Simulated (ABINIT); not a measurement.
# TiAl3 (I4/mmm) in ABINIT: band structure with PBEsol

Aim: the band structure of TiAl3 with PBEsol.

Everything below comes from runs of ABINIT 10.8.3 (patched build). Logs are shortened: lines on timing, memory, paths and dates and some standing lists are left out, and cuts for length are marked. The log counts tension as positive stress, the text compression.

**1. Starting point**

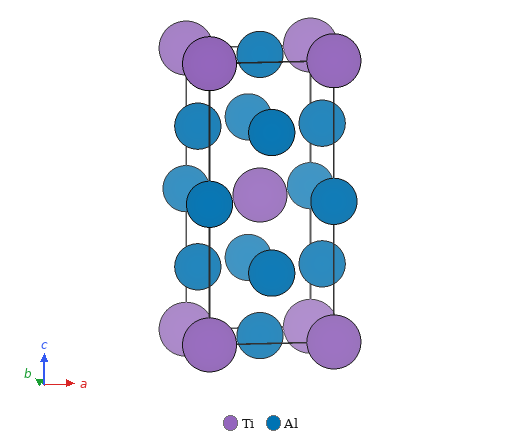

The structure, seen slightly off an axis (titanium purple, aluminium blue).

The cell comes from a database or a generator and needn't be the stable form of this composition.

**2. Band structure, PBEsol**

run.abi

```
# Datasets: ground state, then fixed potential
ndtset 2

# Pseudopotentials
pp_dirpath "./"
pseudos "Ti.upf, Al.upf"

# Structure
acell 3*1.0
rprim
    -3.6114683927     3.6114683927     8.0892916522
     3.6114683927    -3.6114683927     8.0892916522
     3.6114683927     3.6114683927    -8.0892916522
ntypat 2
znucl 22 13
natom 4
typat 1 2 2 2
xred
     0.0000000000     0.0000000000     0.0000000000
     0.2500000000     0.7500000000     0.5000000000
     0.7500000000     0.2500000000     0.5000000000
     0.5000000000     0.5000000000     0.0000000000

# Plane-wave basis
ecut 42.0

# Exchange and correlation
ixc -116133

# Bands and occupations
occopt 3
tsmear 0.05 eV

# SCF cycle
nstep 100

# Output
iomode 3
prtwf 0
prteig 0
prtebands 0
enunit 1
prtden1 1

# Dataset 1
kptopt1 1
ngkpt1 10 10 10
nshiftk1 1
shiftk1 0.0 0.0 0.0
nband1 15
tolvrs1 1.0e-10

# Dataset 2: bands along G-X-Y-S-G-Z-S1-N-P-Y1-Z
iscf2 -2
getden2 1
nband2 21
nbdbuf2 4
tolwfr2 1.0e-11
kptopt2 -10
ndivsm2 5
prteig2 1
prtvol2 -3
kptbounds2
     0.0000000000     0.0000000000     0.0000000000
     0.0000000000     0.0000000000     0.5000000000
    -0.0996590294     0.0996590294     0.5000000000
    -0.2998295147     0.2998295147     0.2998295147
     0.0000000000     0.0000000000     0.0000000000
     0.5000000000     0.5000000000    -0.5000000000
     0.2998295147     0.7001704853    -0.2998295147
     0.0000000000     0.5000000000     0.0000000000
     0.2500000000     0.2500000000     0.2500000000
     0.5000000000     0.5000000000    -0.0996590294
     0.5000000000     0.5000000000    -0.5000000000
```

Potentials or basis: PseudoDojo NC SR PBEsol v0.4.1 standard.

Command:

```sh
$ abinit run.abi > log 2>&1
```

run.abo:

```text
.Version 10.8.3 of ABINIT
 DATASET    1 : space group I4/m m m (#139); Bravais tI (body-center tetrag.)
================================================================================
 Values of the parameters that define the memory need for DATASET  1.
     intxc =       0    ionmov =       0      iscf =       7    lmnmax =       6
     lnmax =       6     mgfft =      60  mpssoang =       3    mqgrid =    3001
     natom =       4  nloc_mem =       1    nspden =       1   nspinor =       1
    nsppol =       1      nsym =      16    n1xccc =    2501    ntypat =       2
    occopt =       3   xclevel =       2
       mpw =        5516          nfft =      216000          nkpt =         102
================================================================================
================================================================================

 DATASET    2 : space group I4/m m m (#139); Bravais tI (body-center tetrag.)
================================================================================
 Values of the parameters that define the memory need for DATASET  2.
     intxc =       0    ionmov =       0      iscf =      -2    lmnmax =       6
     lnmax =       6     mgfft =      60  mpssoang =       3    mqgrid =    3001
     natom =       4  nloc_mem =       1    nspden =       1   nspinor =       1
    nsppol =       1      nsym =      16    n1xccc =    2501    ntypat =       2
    occopt =       3   xclevel =       2
       mpw =        5518          nfft =      216000          nkpt =         152
================================================================================
================================================================================

--------------------------------------------------------------------------------
------------- Echo of variables that govern the present computation ------------
--------------------------------------------------------------------------------
 -outvars: echo values of preprocessed input variables --------
            acell      1.0000000000E+00  1.0000000000E+00  1.0000000000E+00 Bohr
              amu      4.78800000E+01  2.69815390E+01
             ecut      4.20000000E+01 Hartree
           enunit           1
           getden1          0
           getden2          1
             iscf1          7
             iscf2         -2
              ixc     -116133
           jdtset        1    2
           kptopt1          1
           kptopt2        -10
         kptrlatt       10    0    0      0   10    0      0    0   10
          kptrlen1     7.22293679E+01
          kptrlen2     3.00000000E+01
            natom           4
            nband1         15
            nband2         21
           nbdbuf1          0
           nbdbuf2          4
           ndtset           2
           ndivsm1          0
           ndivsm2          5
            ngfft          60      60      60
             nkpt1        102
             nkpt2        152
            nstep         100
             nsym          16
           ntypat           2
           occopt           3
        prtebands           0
           prteig1          0
           prteig2          1
           prtvol1          0
           prtvol2         -3
            prtwf           0
            rprim     -3.6114683927E+00  3.6114683927E+00  8.0892916522E+00
                       3.6114683927E+00 -3.6114683927E+00  8.0892916522E+00
                       3.6114683927E+00  3.6114683927E+00 -8.0892916522E+00
           shiftk1     0.00000000E+00  0.00000000E+00  0.00000000E+00
           shiftk2     5.00000000E-01  5.00000000E-01  5.00000000E-01
          spgroup         139
           tolvrs1     1.00000000E-10
           tolvrs2     0.00000000E+00
           tolwfr1     0.00000000E+00
           tolwfr2     1.00000000E-11
           tsmear      1.83746611E-03 Hartree
            typat      1  2  2  2
           xangst      0.0000000000E+00  0.0000000000E+00  0.0000000000E+00
                       1.9111067700E+00  1.1750094465E-16  2.1403343959E+00
                       1.2891415237E-16  1.9111067700E+00  2.1403343959E+00
                      -2.1963585303E-17 -2.1963585303E-17  4.2806687918E+00
            xcart      0.0000000000E+00  0.0000000000E+00  0.0000000000E+00
                       3.6114683927E+00  2.2204460493E-16  4.0446458261E+00
                       2.4361244174E-16  3.6114683927E+00  4.0446458261E+00
                      -4.1505160966E-17 -4.1505160966E-17  8.0892916522E+00
             xred      0.0000000000E+00  0.0000000000E+00  0.0000000000E+00
[... 1414 lines left out ...]
  3.17E-12  8.31E-12  6.25E-12  6.24E-09  3.32E-07
 -1.7519E+00 -8.8553E-01 -8.8553E-01 -8.8291E-01  1.7067E-03  3.4408E-02
  2.3749E-01  2.7611E-01  2.8167E-01  3.0751E-01  3.3928E-01  3.3960E-01
  3.4939E-01  4.2753E-01  4.8951E-01  5.3806E-01  5.4195E-01  5.4550E-01
  5.4596E-01  5.9593E-01  6.0446E-01
 Non-SCF case, kpt  152 (  0.50000  0.50000 -0.50000), residuals and eigenvalues=
  4.61E-12  8.16E-12  2.63E-12  7.58E-12  4.20E-12  2.06E-12  4.91E-12  1.84E-12
  3.81E-12  3.71E-12  5.78E-12  9.49E-12  5.87E-12  3.18E-12  7.38E-12  6.13E-12
  8.43E-12  4.31E-12  3.96E-12  7.98E-08  3.81E-07
 -1.7519E+00 -8.8553E-01 -8.8553E-01 -8.8291E-01  1.4422E-03  3.4102E-02
  2.3939E-01  2.7975E-01  2.7975E-01  3.0464E-01  3.3962E-01  3.3962E-01
  3.4922E-01  4.2653E-01  4.8922E-01  5.3859E-01  5.4190E-01  5.4617E-01
  5.4617E-01  6.0306E-01  6.0306E-01

--- !ResultsGS
iteration_state: {dtset: 2, }
comment   : Summary of ground state results
lattice_vectors:
- [ -3.6114684,   3.6114684,   8.0892917, ]
- [  3.6114684,  -3.6114684,   8.0892917, ]
- [  3.6114684,   3.6114684,  -8.0892917, ]
lattice_lengths: [   9.56672,    9.56672,    9.56672, ]
lattice_angles: [135.642, 135.642,  64.535, ] # degrees, (23, 13, 12)
lattice_volume:   4.2202494E+02
convergence: {deltae:  0.000E+00, res2:  0.000E+00, residm:  9.994E-12, diffor:  0.000E+00, }
etotal    :  -6.63210101E+01
entropy   :   0.00000000E+00
fermie    :   3.13409267E-01
cartesian_stress_tensor: null
pressure_GPa: null
xred      :
- [  0.0000E+00,   0.0000E+00,   0.0000E+00, Ti]
- [  2.5000E-01,   7.5000E-01,   5.0000E-01, Al]
- [  7.5000E-01,   2.5000E-01,   5.0000E-01, Al]
- [  5.0000E-01,   5.0000E-01,  -1.1493E-17, Al]
cartesian_forces: null
force_length_stats: {min: null, max: null, mean: null, }
...

 Integrated electronic density in atomic spheres:
 ------------------------------------------------
 Atom  Sphere_radius  Integrated_density
    1        2.00000          9.56327384
    2        2.00000          0.93013185
    3        2.00000          0.93013185
    4        2.00000          0.94031980
================================================================================

 ----iterations are completed or convergence reached----

 Mean square residual over all n,k,spin=   53.755E-13; max=  99.938E-13
 reduced coordinates (array xred) for    4 atoms
       0.000000000000      0.000000000000      0.000000000000
       0.250000000000      0.750000000000      0.500000000000
       0.750000000000      0.250000000000      0.500000000000
       0.500000000000      0.500000000000     -0.000000000000

 cartesian coordinates (angstrom) at end:
    1      0.00000000000000     0.00000000000000     0.00000000000000
    2      1.91110677001681     0.00000000000000     2.14033439589403
    3      0.00000000000000     1.91110677001681     2.14033439589403
    4     -0.00000000000000    -0.00000000000000     4.28066879178806
 length scales=  1.000000000000  1.000000000000  1.000000000000 bohr
              =  0.529177210544  0.529177210544  0.529177210544 angstroms
 Eigenvalues (   eV  ) for nkpt= 152  k points:
 kpt#   1, nband= 21, wtk=  1.00000, kpt=  0.0000  0.0000  0.0000 (reduced coord)
 -47.67142  -24.09613  -24.09613  -24.02214   -1.58898    5.66738    5.89988    7.10210
   7.29850    7.29850    9.38266   10.28666   10.28666   10.76806   11.00933   12.37049
  12.38173   12.38173   14.84953   15.35208   17.65629
 kpt#   2, nband= 21, wtk=  1.00000, kpt=  0.0000  0.0000  0.0200 (reduced coord)
 -47.67141  -24.09625  -24.09623  -24.02212   -1.58058    5.67456    5.89456    7.09259
   7.27016    7.29846    9.33576   10.29645   10.30521   10.74924   11.03761   12.36818
  12.39462   12.42665   14.88812   15.35315   17.24455
 kpt#   3, nband= 21, wtk=  1.00000, kpt=  0.0000  0.0000  0.0400 (reduced coord)
 -47.67138  -24.09659  -24.09652  -24.02207   -1.55542    5.69600    5.87875    7.06472
   7.18860    7.29831    9.20750   10.32482   10.35105   10.69966   11.11658   12.36128
  12.43568   12.55434   14.99753   15.35737   16.76307
 kpt#   4, nband= 21, wtk=  1.00000, kpt=  0.0000  0.0000  0.0600 (reduced coord)
 -47.67132  -24.09715  -24.09699  -24.02199   -1.51354    5.73137    5.85288    7.02031
   7.06269    7.29789    9.02168   10.36894   10.40738   10.63432   11.23021   12.34984
  12.51200   12.74928   15.15035   15.36765   16.29513
 kpt#   5, nband= 21, wtk=  1.00000, kpt=  0.0000  0.0000  0.0800 (reduced coord)
[... 577 lines left out ...]
   7.97508    8.66262    9.16115    9.23786    9.55571   11.85286   13.38519   14.54863
  14.70483   14.71801   14.80758   15.42123   16.72863
 kpt# 150, nband= 21, wtk=  1.00000, kpt=  0.5000  0.5000 -0.4600 (reduced coord)
 -47.67131  -24.09684  -24.09680  -24.02516    0.06803    0.96119    6.33020    7.29510
   7.79825    8.52010    9.20522    9.23988    9.52340   11.71537   13.34408   14.60266
  14.74499   14.79298   14.83846   15.82647   16.55784
 kpt# 151, nband= 21, wtk=  1.00000, kpt=  0.5000  0.5000 -0.4800 (reduced coord)
 -47.67134  -24.09651  -24.09650  -24.02525    0.04644    0.93629    6.46244    7.51321
   7.66461    8.36769    9.23228    9.24103    9.50738   11.63357   13.32026   14.64144
  14.74718   14.84392   14.85626   16.21617   16.44809
 kpt# 152, nband= 21, wtk=  1.00000, kpt=  0.5000  0.5000 -0.5000 (reduced coord)
 -47.67135  -24.09640  -24.09640  -24.02527    0.03924    0.92797    6.51415    7.61235
   7.61235    8.28962    9.24141    9.24141    9.50268   11.60647   13.31247   14.65571
  14.74574   14.86205   14.86205   16.40999   16.41000

== END DATASET(S) ==============================================================
================================================================================

 -outvars: echo values of variables after computation  --------
            acell      1.0000000000E+00  1.0000000000E+00  1.0000000000E+00 Bohr
           etotal1    -6.6321010118E+01
            fcart1    -0.0000000000E+00 -0.0000000000E+00 -0.0000000000E+00
                      -0.0000000000E+00 -0.0000000000E+00 -0.0000000000E+00
                      -0.0000000000E+00 -0.0000000000E+00 -0.0000000000E+00
                      -0.0000000000E+00 -0.0000000000E+00 -0.0000000000E+00
            rprim     -3.6114683927E+00  3.6114683927E+00  8.0892916522E+00
                       3.6114683927E+00 -3.6114683927E+00  8.0892916522E+00
                       3.6114683927E+00  3.6114683927E+00 -8.0892916522E+00
           strten1     1.9310105048E-05  1.9310105048E-05  2.1948409415E-05
                       0.0000000000E+00  0.0000000000E+00  0.0000000000E+00
           xangst      0.0000000000E+00  0.0000000000E+00  0.0000000000E+00
                       1.9111067700E+00  1.1750094465E-16  2.1403343959E+00
                       1.2891415237E-16  1.9111067700E+00  2.1403343959E+00
                      -2.1963585303E-17 -2.1963585303E-17  4.2806687918E+00
             xred      0.0000000000E+00  0.0000000000E+00  0.0000000000E+00
                       2.5000000000E-01  7.5000000000E-01  5.0000000000E-01
                       7.5000000000E-01  2.5000000000E-01  5.0000000000E-01
                       5.0000000000E-01  5.0000000000E-01 -1.1492599811E-17
 Calculation completed.
```

Run time: 11 min. Hardware: 1 thread of AMD EPYC 9R45 (Zen 5), shared host; peak memory 0.37 GiB.

Results:

```
Free energy                                           : -1804.6866 eV
Pressure                                              : -0.6 GPa
Band gap on the k mesh                                : none (metal or under the smearing width)
Valence electrons inside the program's atomic spheres : Ti 9.56; Al 0.93, 0.94
```

Levels at the corners of the path, in eV from the Fermi level:
```csv
point,band 8,band 9,band 10,band 11,band 12,band 13
Γ,-1.43,-1.23,-1.23,0.85,1.76,1.76
X,-3.77,-2.70,-2.21,-0.99,1.78,1.95
Y,-3.62,-2.22,-1.37,-0.87,1.70,1.92
S,-1.07,-0.77,-0.61,0.57,1.61,2.13
Γ,-1.43,-1.23,-1.23,0.85,1.76,1.76
Z,-0.92,-0.92,-0.24,0.71,0.71,0.97
S1,-1.07,-0.77,-0.61,0.57,1.61,2.13
N,-2.94,-1.06,-0.26,0.51,1.81,2.10
P,-4.27,-1.83,-1.83,-1.15,0.86,1.78
Y1,-3.62,-2.22,-1.37,-0.87,1.70,1.92
Z,-0.92,-0.92,-0.24,0.71,0.71,0.97
```

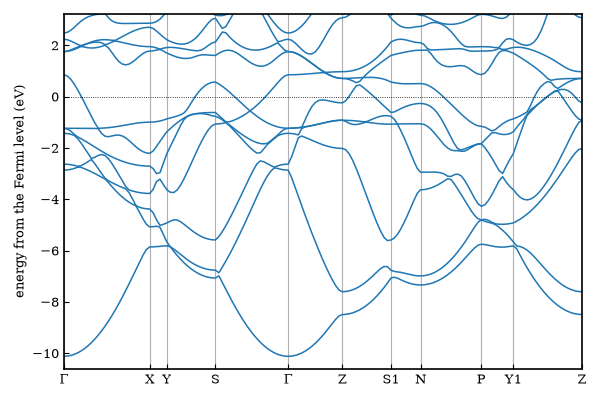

Bands along the path. Deeper bands lie below the picture.
